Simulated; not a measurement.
**Run report: TaRu, band-structure calculation (part 2 of 2)**

The same run, continued: TaRu (slab, 10 atoms in the cell); DFT PBE, spin-orbit coupling, plane waves, PAW; cutoff 420 eV, 11×8×1 k-mesh, Gaussian smearing of 0.1 eV. The structure derives from an entry of the Crystallography Open Database. It belongs to a series of runs on one base structure; here: bands of the relaxed slab with spin-orbit coupling.

Geometry of the input (Å; fractional positions):
```
3.0563  0.0000  0.0000
0.0000  4.5886  0.0000
0.0000  0.0000  24.1188
Ta 0.5000  0.8765  0.3102
Ru 0.0000  0.3792  0.3187
Ta 0.5000  0.3775  0.4054
Ru 0.0000  0.8839  0.4030
Ta 0.5000  0.8308  0.5000
Ru 0.0000  0.3308  0.5000
Ta 0.5000  0.2844  0.5946
Ru 0.0000  0.7781  0.5970
Ta 0.5000  0.7855  0.6898
Ru 0.0000  0.2827  0.6813
```

### Output, continued
```
  k-point 0: bands = ["-65.2951", "-65.2951", "-65.2936", "-65.2936", "-65.2550", "-65.2550", "-64.8435", "-64.8435", "-64.8430", "-64.8430", "-60.7382", "-60.7382", "-60.7379", "-60.7379", "-60.5872", "-60.5872", "-60.5814", "-60.5814", "-60.5719", "-60.5719", "-37.6463", "-37.6463", "-37.6406", "-37.6406", "-37.6024", "-37.6024", "-37.1942", "-37.1942", "-37.1937", "-37.1937", "-34.3968", "-34.3968", "-34.3339", "-34.3339", "-34.2440", "-34.2440", "-34.2319", "-34.2319", "-34.2279", "-34.2279",
      "-34.1904", "-34.1904", "-33.9180", "-33.9180", "-33.9169", "-33.9169", "-33.7739", "-33.7739", "-33.7733", "-33.7733", "-33.5152", "-33.5152", "-33.5119", "-33.5119", "-33.3931", "-33.3931", "-33.3621", "-33.3621", "-33.3450", "-33.3450", "-24.9942", "-24.9942", "-24.9906", "-24.9906", "-24.8956", "-24.8956", "-24.7965", "-24.7965", "-24.6992", "-24.6992", "-24.6655", "-24.6655", "-24.6589", "-24.6589", "-24.6362", "-24.6362", "-24.6327", "-24.6327", "-24.5788", "-24.5788",
      "-0.5901", "-0.5901", "0.3290", "0.3290", "1.4689", "1.4689", "1.7726", "1.7726", "1.9180", "1.9180", "2.1429", "2.1429", "2.2091", "2.2091", "2.2840", "2.2840", "2.5176", "2.5176", "2.8611", "2.8611", "2.9705", "2.9705", "3.2247", "3.2247", "4.1141", "4.1141", "4.3584", "4.3584", "4.4928", "4.4928", "4.6002", "4.6002", "5.0718", "5.0718", "5.1417", "5.1417", "5.1605", "5.1605", "5.4384", "5.4384",
      "5.6846", "5.6846", "5.7209", "5.7209", "5.7529", "5.7529", "5.7560", "5.7560", "6.0074", "6.0074", "6.0639", "6.0639", "6.3967", "6.3967", "6.4063", "6.4063", "6.7214", "6.7214", "7.2513", "7.2513", "7.7775", "7.7775", "7.7876", "7.7876", "7.9655", "7.9655", "8.0463", "8.0463", "8.0857", "8.0857", "8.3089", "8.3089", "8.3642", "8.3642", "8.4360", "8.4360", "8.7240", "8.7240", "8.7802", "8.7802",
      "9.0825", "9.0825", "9.1926", "9.1926", "9.2617", "9.2617", "9.2742", "9.2742", "9.7392", "9.7392", "9.9619", "9.9619", "9.9852", "9.9852", "10.2473", "10.2473", "11.0133", "11.0133", "11.0205", "11.0205", "11.4164", "11.4164", "11.8066", "11.8066", "11.8445", "11.8445", "11.8839", "11.8839", "12.0163", "12.0163", "12.0895", "12.0895", "12.2411", "12.2411", "12.2662", "12.2662", "12.2745"]
  k-point 1: bands = ["-65.2950", "-65.2950", "-65.2935", "-65.2935", "-65.2550", "-65.2550", "-64.8435", "-64.8435", "-64.8430", "-64.8430", "-60.7384", "-60.7384", "-60.7380", "-60.7380", "-60.5871", "-60.5871", "-60.5816", "-60.5816", "-60.5724", "-60.5724", "-37.6451", "-37.6451", "-37.6399", "-37.6399", "-37.6019", "-37.6019", "-37.1936", "-37.1934", "-37.1931", "-37.1929", "-34.3860", "-34.3859", "-34.3265", "-34.3265", "-34.2442", "-34.2442", "-34.2328", "-34.2325", "-34.2246", "-34.2245",
      "-34.1898", "-34.1898", "-33.9188", "-33.9182", "-33.9054", "-33.9048", "-33.7735", "-33.7732", "-33.7729", "-33.7726", "-33.5280", "-33.5276", "-33.5161", "-33.5157", "-33.3998", "-33.3997", "-33.3676", "-33.3675", "-33.3507", "-33.3506", "-24.9941", "-24.9939", "-24.9907", "-24.9905", "-24.8988", "-24.8987", "-24.8068", "-24.8068", "-24.7136", "-24.7134", "-24.6690", "-24.6684", "-24.6563", "-24.6557", "-24.6377", "-24.6372", "-24.6290", "-24.6286", "-24.5793", "-24.5793",
      "-0.4280", "-0.4280", "0.4837", "0.4837", "1.6136", "1.6137", "1.8631", "1.8631", "2.0391", "2.0391", "2.2416", "2.2416", "2.2859", "2.2860", "2.3702", "2.3702", "2.6042", "2.6043", "2.9262", "2.9262", "3.0206", "3.0206", "3.3100", "3.3100", "4.1129", "4.1130", "4.4892", "4.4892", "4.5398", "4.5398", "4.7309", "4.7309", "5.1017", "5.1017", "5.1434", "5.1435", "5.2457", "5.2457", "5.4004", "5.4005",
      "5.5769", "5.5773", "5.7162", "5.7164", "5.7621", "5.7625", "5.8477", "5.8480", "5.9107", "5.9108", "6.0928", "6.0929", "6.3628", "6.3630", "6.4333", "6.4335", "6.5937", "6.5937", "7.0315", "7.0316", "7.3991", "7.3992", "7.6583", "7.6583", "7.7360", "7.7360", "7.8056", "7.8059", "7.9853", "7.9855", "8.1033", "8.1038", "8.1798", "8.1800", "8.3518", "8.3521", "8.5533", "8.5536", "8.8508", "8.8511",
      "9.0076", "9.0081", "9.1920", "9.1922", "9.2970", "9.2973", "9.3844", "9.3845", "9.6640", "9.6640", "9.9912", "9.9913", "10.1574", "10.1575", "10.2502", "10.2502", "10.7785", "10.7786", "10.8481", "10.8481", "11.2397", "11.2402", "11.5126", "11.5132", "11.5991", "11.5991", "11.7585", "11.7586", "11.8455", "11.8459", "11.9597", "11.9598", "12.0022", "12.0023", "12.1419", "12.1420", "12.2343"]
  k-point 2: bands = ["-65.2947", "-65.2947", "-65.2933", "-65.2933", "-65.2550", "-65.2550", "-64.8433", "-64.8433", "-64.8428", "-64.8428", "-60.7387", "-60.7387", "-60.7384", "-60.7384", "-60.5868", "-60.5868", "-60.5818", "-60.5818", "-60.5737", "-60.5737", "-37.6422", "-37.6422", "-37.6382", "-37.6382", "-37.6008", "-37.6008", "-37.1920", "-37.1917", "-37.1915", "-37.1911", "-34.3568", "-34.3568", "-34.3082", "-34.3082", "-34.2453", "-34.2453", "-34.2325", "-34.2325", "-34.2199", "-34.2199",
      "-34.1878", "-34.1878", "-33.9086", "-33.9079", "-33.8873", "-33.8866", "-33.7722", "-33.7718", "-33.7716", "-33.7712", "-33.5517", "-33.5513", "-33.5332", "-33.5328", "-33.4160", "-33.4159", "-33.3814", "-33.3812", "-33.3652", "-33.3650", "-24.9940", "-24.9937", "-24.9907", "-24.9904", "-24.9038", "-24.9037", "-24.8301", "-24.8300", "-24.7496", "-24.7495", "-24.6717", "-24.6712", "-24.6515", "-24.6512", "-24.6418", "-24.6410", "-24.6245", "-24.6239", "-24.5805", "-24.5805",
      "0.0338", "0.0338", "0.9206", "0.9206", "1.9691", "1.9691", "2.0659", "2.0659", "2.3493", "2.3493", "2.4660", "2.4660", "2.5513", "2.5513", "2.6393", "2.6393", "2.8318", "2.8319", "3.0824", "3.0824", "3.1520", "3.1521", "3.5494", "3.5494", "4.1311", "4.1311", "4.6580", "4.6580", "4.8677", "4.8678", "4.9939", "4.9942", "5.0898", "5.0900", "5.1456", "5.1459", "5.2669", "5.2669", "5.3399", "5.3400",
      "5.4477", "5.4477", "5.6064", "5.6069", "5.7158", "5.7163", "5.7407", "5.7410", "6.0560", "6.0563", "6.1371", "6.1375", "6.2703", "6.2706", "6.3392", "6.3393", "6.3983", "6.3983", "6.5549", "6.5550", "7.0529", "7.0529", "7.1517", "7.1518", "7.3317", "7.3318", "7.4339", "7.4342", "7.5487", "7.5488", "7.7483", "7.7485", "7.9216", "7.9219", "8.1698", "8.1703", "8.2544", "8.2548", "8.5787", "8.5790",
      "8.7620", "8.7626", "9.1173", "9.1174", "9.2891", "9.2892", "9.3470", "9.3473", "9.4273", "9.4274", "9.7553", "9.7557", "9.9819", "9.9819", "10.2376", "10.2377", "10.3293", "10.3297", "10.3936", "10.3941", "10.6451", "10.6456", "10.8973", "10.8974", "11.0935", "11.0941", "11.2169", "11.2176", "11.4798", "11.4801", "11.5736", "11.5737", "11.7681", "11.7682", "12.0951", "12.0951", "12.2847"]
  k-point 29: bands = ["-65.2827", "-65.2827", "-65.2813", "-65.2813", "-65.2434", "-65.2434", "-64.8311", "-64.8311", "-64.8306", "-64.8306", "-60.7187", "-60.7187", "-60.7183", "-60.7183", "-60.5650", "-60.5650", "-60.5615", "-60.5615", "-60.5546", "-60.5546", "-37.6753", "-37.6752", "-37.6727", "-37.6727", "-37.6368", "-37.6368", "-37.2263", "-37.2258", "-37.2256", "-37.2250", "-34.4390", "-34.4390", "-34.4106", "-34.4106", "-34.3973", "-34.3973", "-34.2883", "-34.2879", "-34.2620", "-34.2616",
      "-34.2242", "-34.2242", "-34.0171", "-34.0164", "-34.0095", "-34.0088", "-33.8679", "-33.8673", "-33.8457", "-33.8451", "-33.5131", "-33.5127", "-33.5000", "-33.4996", "-33.4285", "-33.4285", "-33.3736", "-33.3733", "-33.3443", "-33.3439", "-25.0325", "-25.0324", "-25.0316", "-25.0314", "-24.9882", "-24.9881", "-24.9768", "-24.9766", "-24.9456", "-24.9456", "-24.8681", "-24.8680", "-24.8646", "-24.8644", "-24.7699", "-24.7698", "-24.7653", "-24.7652", "-24.6903", "-24.6903",
      "1.9129", "1.9129", "1.9478", "1.9478", "2.1365", "2.1365", "2.2890", "2.2891", "2.4367", "2.4367", "2.6322", "2.6322", "2.6652", "2.6653", "3.0218", "3.0218", "3.0323", "3.0323", "3.3305", "3.3305", "3.5601", "3.5601", "3.6940", "3.6940", "4.1123", "4.1126", "4.1212", "4.1216", "4.1798", "4.1804", "4.2158", "4.2161", "4.2977", "4.2977", "4.3165", "4.3165", "4.5704", "4.5704", "4.6063", "4.6063",
      "5.3985", "5.3986", "6.0209", "6.0210", "6.0854", "6.0856", "6.3132", "6.3132", "6.5844", "6.5844", "6.8658", "6.8659", "7.0889", "7.0890", "7.3669", "7.3671", "7.9533", "7.9534", "8.0233", "8.0235", "8.2794", "8.2799", "8.3686", "8.3692", "8.4416", "8.4420", "8.5038", "8.5041", "8.5571", "8.5574", "8.7228", "8.7230", "8.8272", "8.8273", "9.0687", "9.0690", "9.1355", "9.1357", "9.2594", "9.2599",
      "9.2960", "9.2963", "9.3872", "9.3874", "9.4562", "9.4564", "9.6392", "9.6393", "10.1490", "10.1491", "10.5253", "10.5256", "10.6191", "10.6191", "10.6450", "10.6454", "11.0870", "11.0870", "11.7595", "11.7597", "11.7886", "11.7886", "11.9383", "11.9383", "11.9888", "11.9891", "12.1118", "12.1119", "12.2701", "12.2704", "12.3973", "12.3975", "12.5139", "12.5143", "13.1807", "13.1808", "13.6798"]
--- Löwdin populations: 10 sites ---
  site symbol       q [e]
     0     Ta     12.6330
     1     Ru     16.1787
     2     Ta     12.6297
     3     Ru     16.0912
     4     Ta     12.7016
     5     Ru     16.1376
     6     Ta     12.6296
     7     Ru     16.0912
     8     Ta     12.6331
     9     Ru     16.1787
  spilling = 0.007556 (of n_electrons = 145.000000)
```

### File populations.tsv
```
# site	symbol	l	j	q
# orbitals = lowdin
# n_electrons = 145.000000
# spilling = 0.007556
0	Ta	0_5S	0.5	1.964425
0	Ta	0_6S	0.5	0.974160
0	Ta	1_5P	0.5	1.996746
0	Ta	1_5P	1.5	3.990385
0	Ta	2_5D	1.5	1.652652
0	Ta	2_5D	2.5	2.054678
1	Ru	0_4S	0.5	1.959468
1	Ru	0_5S	0.5	0.887360
1	Ru	1_4P	0.5	1.995362
1	Ru	1_4P	1.5	3.989998
1	Ru	2_4D	1.5	3.066456
1	Ru	2_4D	2.5	4.280095
2	Ta	0_5S	0.5	1.948867
2	Ta	0_6S	0.5	0.860709
2	Ta	1_5P	0.5	1.997203
2	Ta	1_5P	1.5	3.991584
2	Ta	2_5D	1.5	1.642769
2	Ta	2_5D	2.5	2.188586
3	Ru	0_4S	0.5	1.952095
3	Ru	0_5S	0.5	0.816822
3	Ru	1_4P	0.5	1.996005
3	Ru	1_4P	1.5	3.991178
3	Ru	2_4D	1.5	3.055137
3	Ru	2_4D	2.5	4.279933
4	Ta	0_5S	0.5	1.954282
4	Ta	0_6S	0.5	0.891272
4	Ta	1_5P	0.5	1.997237
4	Ta	1_5P	1.5	3.991719
4	Ta	2_5D	1.5	1.688047
4	Ta	2_5D	2.5	2.179036
5	Ru	0_4S	0.5	1.952285
5	Ru	0_5S	0.5	0.834506
5	Ru	1_4P	0.5	1.995402
5	Ru	1_4P	1.5	3.989999
5	Ru	2_4D	1.5	3.069934
5	Ru	2_4D	2.5	4.295469
6	Ta	0_5S	0.5	1.948855
6	Ta	0_6S	0.5	0.860749
6	Ta	1_5P	0.5	1.997204
6	Ta	1_5P	1.5	3.991586
6	Ta	2_5D	1.5	1.642666
6	Ta	2_5D	2.5	2.188569
7	Ru	0_4S	0.5	1.952097
7	Ru	0_5S	0.5	0.816820
7	Ru	1_4P	0.5	1.996004
7	Ru	1_4P	1.5	3.991177
7	Ru	2_4D	1.5	3.055153
7	Ru	2_4D	2.5	4.279948
8	Ta	0_5S	0.5	1.964425
8	Ta	0_6S	0.5	0.974164
8	Ta	1_5P	0.5	1.996747
8	Ta	1_5P	1.5	3.990387
8	Ta	2_5D	1.5	1.652668
8	Ta	2_5D	2.5	2.054681
9	Ru	0_4S	0.5	1.959463
9	Ru	0_5S	0.5	0.887338
9	Ru	1_4P	0.5	1.995360
9	Ru	1_4P	1.5	3.989993
9	Ru	2_4D	1.5	3.066435
9	Ru	2_4D	2.5	4.280083
```

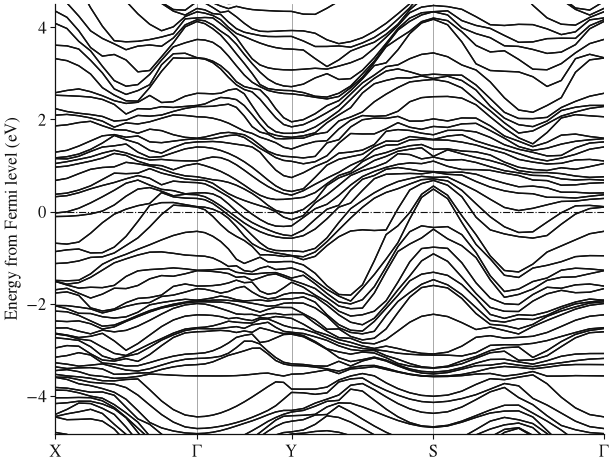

Band structure along X–Γ–Y–S–Γ, with energies from the Fermi level. Bands cross the Fermi level: a metal at this level of theory.

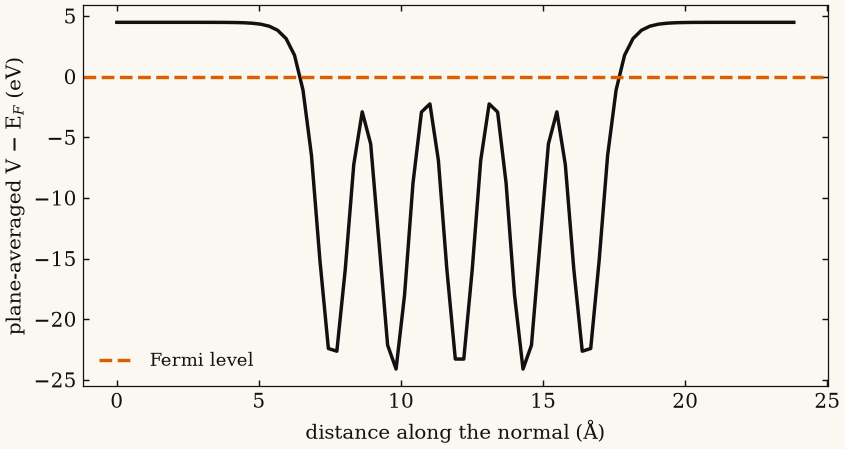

Plane average of the electrostatic potential energy of an electron across the cell, from the Fermi level. The vacuum level lies 4.48 eV above the Fermi level.

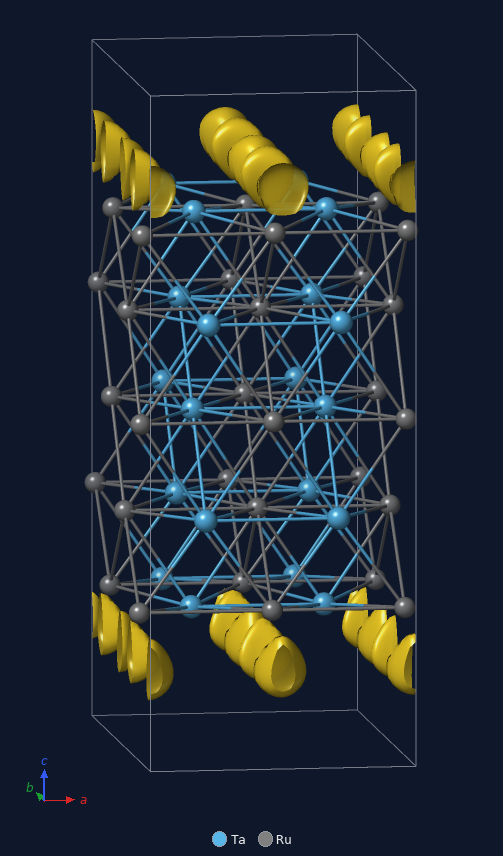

Isosurface of the ELF at 0.55 (yellow), seen at an oblique angle. Only the valence region is drawn (cores and ρ < 0.01 e/Å³ removed). Sticks mark near contacts. Along the contacts the grid gives the following. Ta–Ru (2.59 Å): the ELF is about 0.35 at the midpoint (no shared electron pair). Ru–Ru (3.05 Å): the ELF is about 0.30 at the midpoint (no localised pair between them). The plotted fields are those of the smooth pseudo-waves, so they aren't physical inside the PAW spheres.

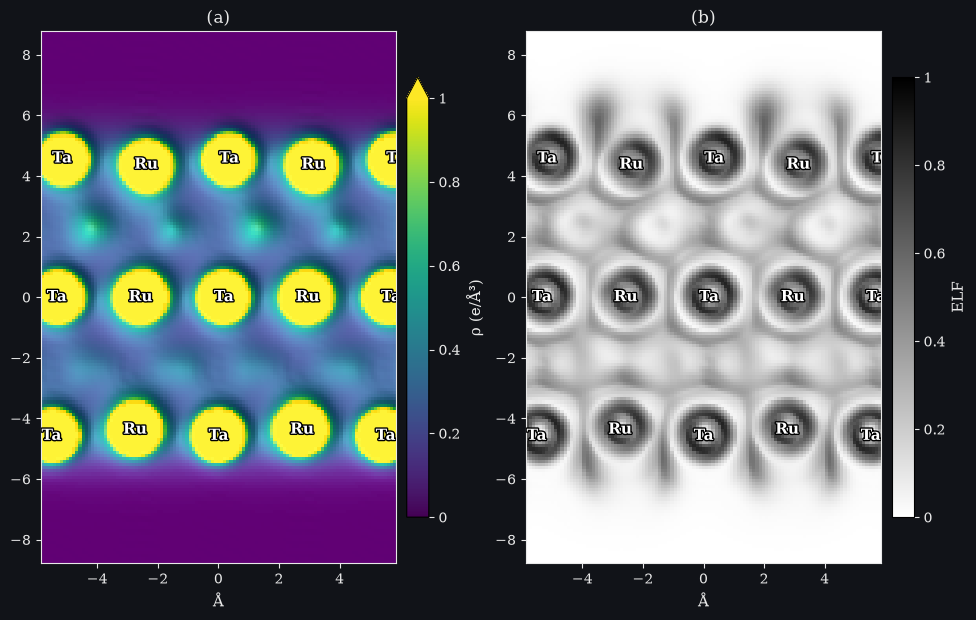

(a) valence charge density (pseudo); (b) ELF on the (110) plane of the calculation cell, a cut from vacuum to vacuum. Atoms in the plane: Ta and Ru. Ta–Ru (2.77 Å): the density is about 0.35 e/Å³ at the midpoint; the ELF is about 0.30 at the midpoint; no localised pair between them. Ta–Ru (2.77 Å): the density is about 0.35 e/Å³ at the midpoint; the ELF is about 0.30 at the midpoint (no localised pair between them). The density dies away to nearly zero in the vacuum. The strong features right at Ta and Ru lie inside the PAW spheres (semicore, d or f shells) and say nothing about bonding.

Cost: a run of the PBE single point with spin-orbit coupling behind this (10 atoms in its input) needed 11 min of wall time on 4 threads of AMD EPYC 7B13 (Zen 3), with a peak memory of 6.4 GiB. Launch command: `dft run input.yaml --threads 4 --pin off --max-ram 9216MiB --backend cpu --events-out ev --progress --plain --runs-dir out`. The host was shared, and the program was a development build.
